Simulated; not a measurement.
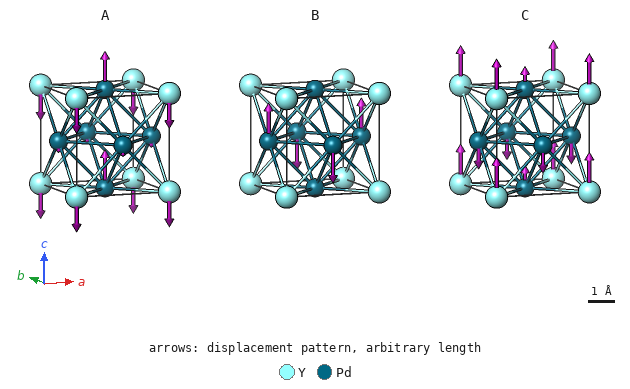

Modes of crystalline YPd$_{3}$ relaxed at 6 GPa, space group Pm-3m (No. 221), at the zone centre (one member of each degenerate set). The purple arrows give the relative displacements of the atoms. Style: ball-and-stick. Shown: the cell of the calculation, slightly off an axis.

Computed with an electronic-structure code, DFT LDA, scalar-relativistic, plane waves, PAW.

The frequencies depend somewhat on the k-mesh and the smearing.

Which are infrared-active and which Raman-active?

A is T₁u, infrared-active by symmetry (145 cm⁻¹). B is T₂u, silent by symmetry (neither infrared- nor Raman-active) (154 cm⁻¹). C is T₁u, infrared-active by symmetry (215 cm⁻¹). The crystal has a centre of inversion, so no mode is both. In a metal the free carriers screen the infrared response.

Timing: the LDA phonon run behind this took 4.2 min of wall time on one thread of Intel Xeon Platinum 8259CL (Skylake/Cascade Lake), with a peak memory of 1.6 GiB. The host was shared, so the time is rough. The program was a development build.
